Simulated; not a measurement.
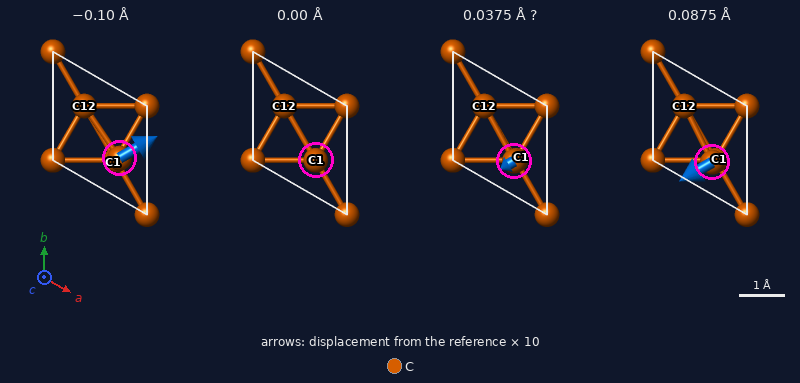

A scan of crystalline C (P6_3/mmc): a C atom (one in each cell of 12 atoms) is moved towards the nearest copy of atom 1 (C) at 2.465 Å, all else fixed. A ball-and-stick model of the cell of the calculation, seen along the c axis. The ringed atoms are those of the scanned coordinate. Blue arrows: displacements from the reference.

The calculation used an electronic-structure code, DFT PBE+D3(BJ), scalar-relativistic, plane waves, PAW. Settings: plane-wave cutoff 420 eV; k-point mesh 18 × 18 × 2; occupations gaussian; smearing width 0.15 eV; no spin polarisation. Energies (free energies at the smearing named) are counted from the relaxed crystal.

```json
{"displacement (Å)": "−0.1000", "ΔE (meV/cell)": "269.5"}
{"displacement (Å)": "−0.0500", "ΔE (meV/cell)": "67.2"}
{"displacement (Å)": "0.0000", "ΔE (meV/cell)": "0.0"}
{"displacement (Å)": "0.0125", "ΔE (meV/cell)": "4.2"}
{"displacement (Å)": "0.0250", "ΔE (meV/cell)": "16.8"}
{"displacement (Å)": "0.0375", "ΔE (meV/cell)": "?"}
{"displacement (Å)": "0.0625", "ΔE (meV/cell)": "105.1"}
{"displacement (Å)": "0.0750", "ΔE (meV/cell)": "151.5"}
{"displacement (Å)": "0.0875", "ΔE (meV/cell)": "206.3"}
```

One row is withheld. What is its energy?

A straight line between the two neighbours gives 46.2 meV/cell. A cubic through the four nearest rows (0.0125, 0.0250, 0.0625, 0.0750) gives, with Lagrange weights, (−0.3000)(4.2) + (1.0000)(16.8) + (0.5000)(105.1) + (−0.2000)(151.5) = 37.8 meV/cell. The calculation gives 37.8 meV/cell, so the cubic is right to the digits shown and the straight line 8.4 meV/cell too high, as the curve bends upwards here.

The whole profile:

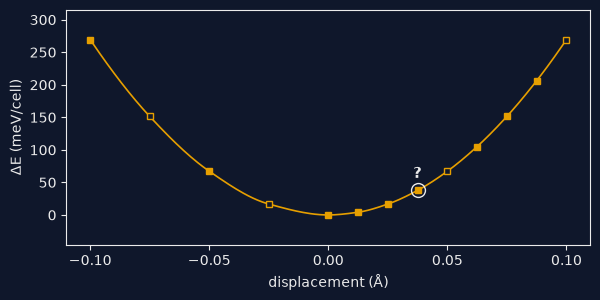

Timing: 9 of the runs behind this (PBE+D3(BJ) single point; inputs of 12 atoms) took 13 to 73 s of wall time each (median 62 s), on 4 threads of Intel Xeon at 2.5 GHz (Skylake/Cascade Lake). Launch command: `dft run input.yaml --threads 4 --pin off --max-ram 9216MiB --backend cpu --events-out ev --progress --plain --runs-dir out`. The hosts were shared, and the program was a development build.
